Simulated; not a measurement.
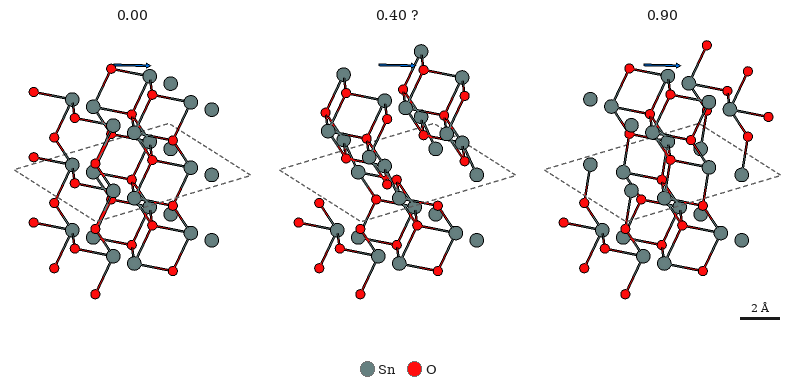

A scan of solid SnO (Pmmn): the crystal above a cut along the (0 1 0) plane of the conventional cell (between a plane of O/Sn below and one of O/Sn above, 1.91 Å apart) is slid rigidly by fractions of an in-plane lattice vector 6.23 Å long (a generalised stacking fault). One cut stands in each cell, which starts 11.4 Å high; nothing is relaxed, and the dashed outline marks the cut, the arrow on top the direction of slip. A ball-and-stick model of the layers on both sides of the cut, seen obliquely from above.

Theory: DFT r2SCAN, scalar-relativistic, plane waves, PAW. (plane-wave cutoff 500 eV; k-point mesh 7 × 9 × 3; occupations gaussian; smearing width 0.03 eV; no spin polarisation). Energies (free energies at the smearing named) are counted from the relaxed crystal.

```
slip (fraction of the lattice vector)  γ (mJ/m²)
                                 0.00          0
                                 0.10        614
                                 0.20       1775
                                 0.30       3275
                                 0.40          ?
                                 0.50       8677
                                 0.60       7532
                                 0.70       4389
                                 0.80       2437
                                 0.90        784
```

> Estimate the missing energy from the other rows, and compare with the calculation.

A straight line between the two neighbours gives 5976 mJ/m². A cubic through the four nearest rows (0.20, 0.30, 0.50, 0.60) gives, with Lagrange weights, (−0.1667)(1775) + (0.6667)(3275) + (0.6667)(8677) + (−0.1667)(7532) = 6417 mJ/m². The calculation gives 5931 mJ/m², so the cubic is 486 mJ/m² too high and the straight line 45 mJ/m² too high, as the curve bends upwards here.

The whole profile:

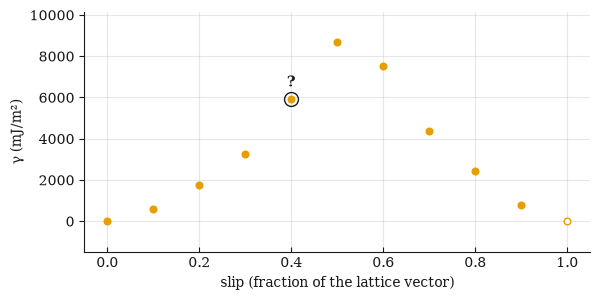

Limits of the set-up: without a dispersion correction the spacing of layers or molecules that only dispersion holds together is unreliable.

Time and hardware: 10 of the runs behind this (r2SCAN single point; inputs of 12 atoms) needed 13 to 33 s of wall time each (median 26 s), on 2 threads of AMD EPYC 9R45 (Zen 5). Launch command: `dft run input.yaml --threads 2 --pin off --max-ram 5120MiB --backend cpu --events-out ev --progress --plain --runs-dir out`. The hosts were shared with other jobs. The program was a development build.
